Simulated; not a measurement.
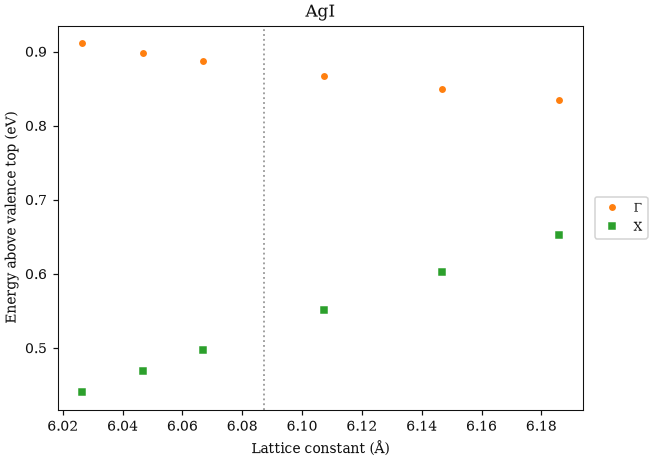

Lowest conduction level at Γ, counted from the valence-band top at L, and the lowest one over the whole k mesh, at X. One run is left out (dotted line).

System: rocksalt AgI, space group Fm-3m (No. 225), 2 atoms in the primitive cell. The cell is scaled uniformly. Level of theory: PBEsol, all-electron LAPW, no spin polarisation, no spin-orbit coupling, 8×8×8 k mesh.

| cell | Γ (eV) | X (eV) | pressure (GPa) |
| --- | --- | --- | --- |
| a = 6.026 Å | 0.91 | 0.44 | −0.9 |
| a = 6.047 Å | 0.90 | 0.47 | −1.3 |
| a = 6.067 Å | 0.89 | 0.50 | −1.7 |
| a = 6.107 Å | 0.87 | 0.55 | −2.4 |
| a = 6.147 Å | 0.85 | 0.60 | −3.0 |
| a = 6.186 Å | 0.83 | 0.65 | −3.5 |

Question: Fill in the row for a = 6.087 Å.

Answer: Fits through the other points against the logarithm of the volume give 0.88 eV at Γ and 0.52 eV at X (straight lines). The run itself gives 0.88 and 0.52 eV, within 0.01 eV of the estimates.

Question: What are the deformation potentials dE/d ln V?

Answer: Straight lines against ln V have slopes of −1.0 eV at Γ and +2.7 eV at X.

Spin-orbit coupling is left out, which matters for I. LDA, GGA and most meta-GGA functionals understate gaps. The usual form of AgI is wurtzite or zincblende.

Run times: 7 timed runs behind this (inputs of 2 atoms) took 12 to 27 s of wall time each (median 16 s), on one thread of Arm Neoverse V2. Launch command: `dft run input.yaml --threads 1 --pin off --max-ram 3072MiB --backend cpu --events-out ev --progress --plain --runs-dir out`. The hosts were shared with other jobs. The program was a development build.
